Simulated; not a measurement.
Read the following structure.

```
Nd Ga
1.0
     4.38383    0.00000    0.00000
     0.00000   11.12151    0.00000
     0.00000    0.00000    4.12730
Nd Ga
4 4
Direct
  0.50000 0.85806 0.75000
  0.00000 0.64194 0.25000
  0.00000 0.35806 0.75000
  0.50000 0.14194 0.25000
  0.50000 0.57009 0.75000
  0.00000 0.92991 0.25000
  0.00000 0.07009 0.75000
  0.50000 0.42991 0.25000
```

Question: What crystal do these data define?

Answer: Formula: NdGa. The atoms follow space group Cmcm (No. 63); the Bravais lattice is base-centred orthorhombic. In the cell are 4 Nd, 4 Ga, which makes 4 formula units. The neighbours of Nd are seven Ga at 3.11 to 3.22 Å. Each Ga atom is coordinated by seven Nd and two Ga (3.11 to 3.22 Å to Nd, 2.59 Å to Ga). The bonds build a three-dimensional framework.

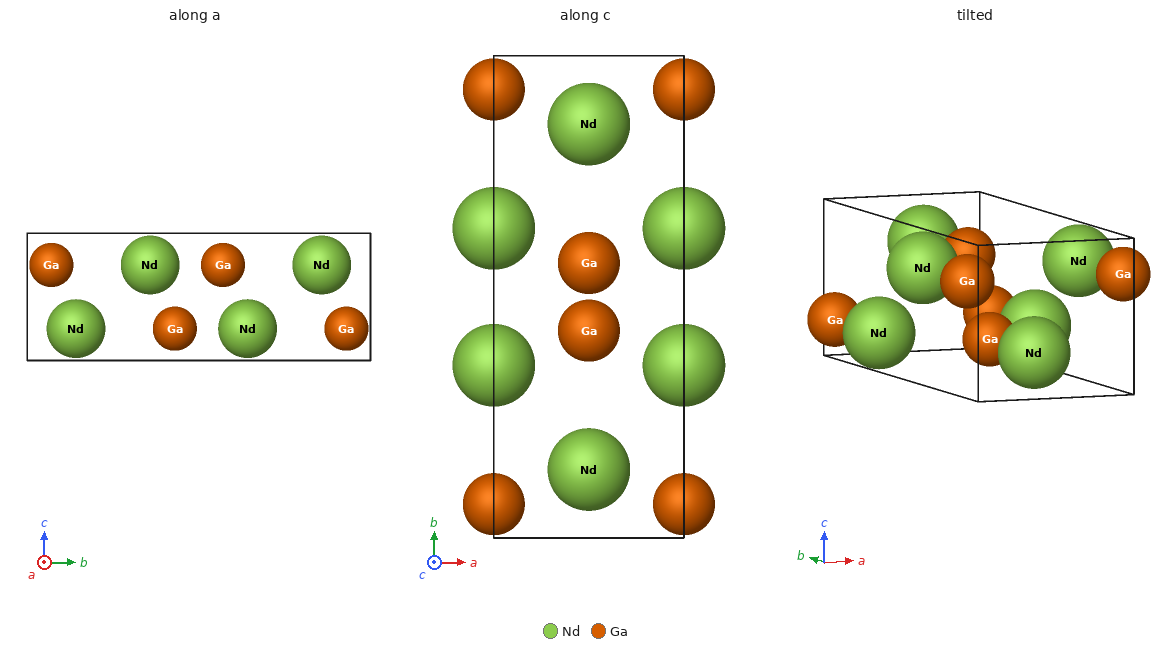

Shown here is a spheres-only view of the crystal, taken along the a axis, along the c axis and slightly off an axis. The frame is the conventional unit cell; atoms at its boundary are shown with their periodic copies. Colours: neodymium green, gallium orange.

The model is a structure as deposited in the Crystallography Open Database, scaled to 96.7 % of the listed volume; its atoms and cell weren't optimised. It went into a calculation with the program.

Cost: the run behind this (4 atoms in its input) needed 53 s (wall time) on one thread (processor not recorded). The program was a development build.
